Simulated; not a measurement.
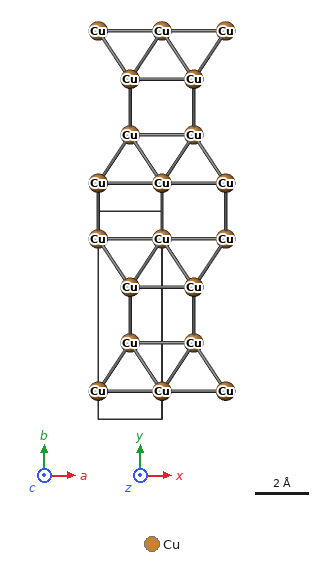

A scan of solid Cu (Cmcm): the cell is strained equally along x and y, with the atoms kept at their fractional coordinates. x, y and z are the Cartesian axes of the input. The picture shows the reference cell. Style: ball-and-stick. Shown: the conventional cell (2 times the calculation's cell), repeated 1 × 1 × 1 with one cell outlined, repeated 2 × 2 × 2 with one cell outlined, along the c axis. Lengths and directions refer to the drawn axes.

Level of theory: DFT PBEsol, scalar-relativistic, plane waves, PAW. Settings: plane-wave cutoff 420 eV; k-point mesh 20 × 20 × 20; occupations gaussian; smearing width 0.15 eV; no spin polarisation. Energies (free energies at the smearing named) are counted from the cell as listed in its source, which wasn't relaxed.

Input
```yaml
crystal:
  lattice:
    - [1.21846369, -3.9763780104, 0.0]
    - [1.21846369, 3.9763780104, 0.0]
    - [0.0, 0.0, 2.4754955235]
  atoms:
    - { symbol: Cu, position: [0.13386665, 0.86613335, 0.25] }
    - { symbol: Cu, position: [0.86613335, 0.13386665, 0.75] }
basis:
  ecutwfc: 420
kpoints:
  mp_grid: { grid: [20, 20, 20] }
hamiltonian:
  xc: pbesol
scf:
  occupations: { method: gaussian, width: 0.15 }
output:
  forces: true
  stress: true
  eigenvalues: true
  write_density: true
  write_potential: true
  elf: true
  volumetric_format: npy
```

Run as
```bash
dft run input.yaml --threads 1 --pin off --max-ram 2560MiB --backend cpu --events-out ev --progress --plain --runs-dir out
```

> Give the energy at each point (the strain: −0.0600, −0.0450, −0.0300, −0.0150, 0.0000, 0.0150, 0.0300, 0.0450, 0.0525, 0.0600).

| strain | E − E(ref) (meV/atom) |
| --- | --- |
| −0.0600 | 101.1 |
| −0.0450 | 50.8 |
| −0.0300 | 18.8 |
| −0.0150 | 2.6 |
| 0.0000 | 0.0 |
| 0.0150 | 9.1 |
| 0.0300 | 28.3 |
| 0.0450 | 55.9 |
| 0.0525 | 72.6 |
| 0.0600 | 90.9 |

Of the computed points the lowest is at the strain 0.00, 0.0 meV/atom. The unrelaxed reference is under a pressure of −1.5 GPa, which tilts the curve. The distortion keeps the space group Cmcm. At the strain −0.06 the cell of the drawing goes a 2.437 → 2.291 Å, b 7.953 → 7.476 Å.

The computed profile:

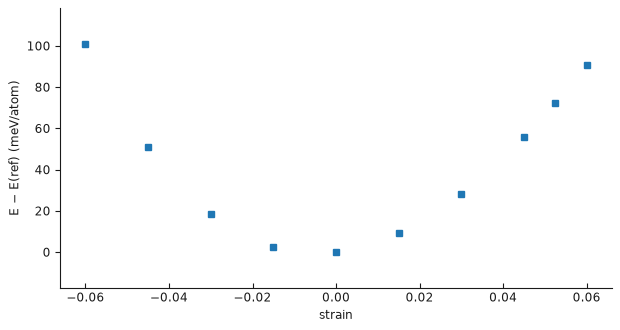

Run times: 10 of the runs behind this (PBEsol single point; inputs of 2 atoms) took 24 to 53 s of wall time each (median 30 s), on one thread of Arm Neoverse V2 or Intel Xeon at 2.7 GHz. The hosts were shared with other jobs. The program was a development build.
